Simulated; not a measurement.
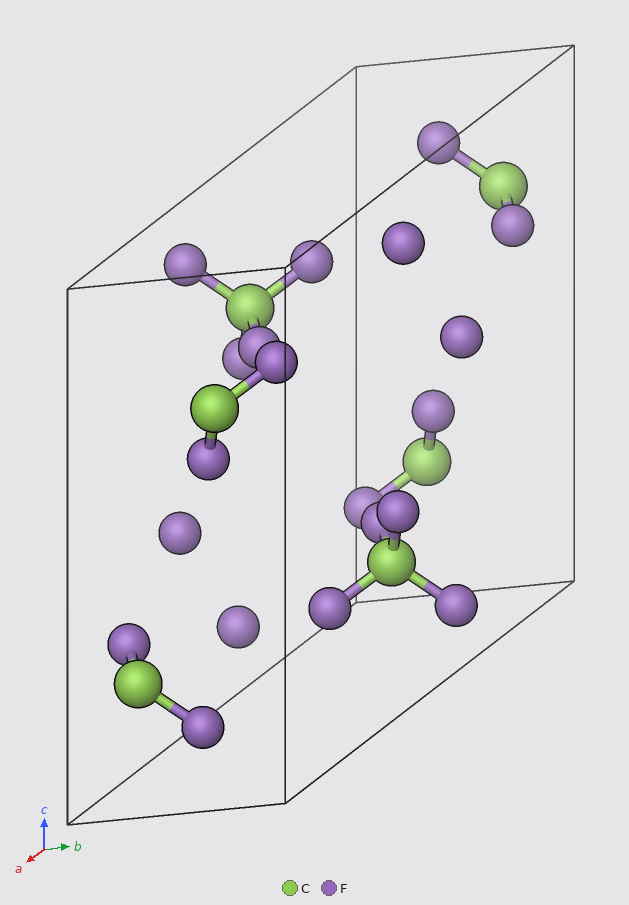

Drawn in the ball-and-stick manner and seen from a general direction. The conventional unit cell is drawn as a box.

Edges and angles: a = 9.232 Å, b = 4.709 Å, c = 9.200 Å, α = 90.00°, β = 120.04°, γ = 90.00°.

The composition is CF₄.

### Identify the Bravais lattice.

Base-centred monoclinic.

### What space-group symmetry does the structure have?

C2/c (No. 15), with C on 4e, F on 8f and F on 8f.

### To which atoms is each F bonded?

Each F has one C at about 1.3 Å.

### To which atoms is each C bonded?

Each C has four F in a tetrahedral arrangement at about 1.3 Å.

### What is the topology of the bonding, in broad terms?

The bonds build separate CF4 groups.

The initial geometry was a structure listed in the Materials Project. This is the structure after a relaxation with DFT, PBEsol, plane waves, PAW.

The PBEsol relaxation behind this (10 atoms in its input) took 72 s of wall time on 4 threads of Arm Neoverse V2, with a peak memory of 0.63 GiB. The host was shared, so the time is rough. The program was a development build.
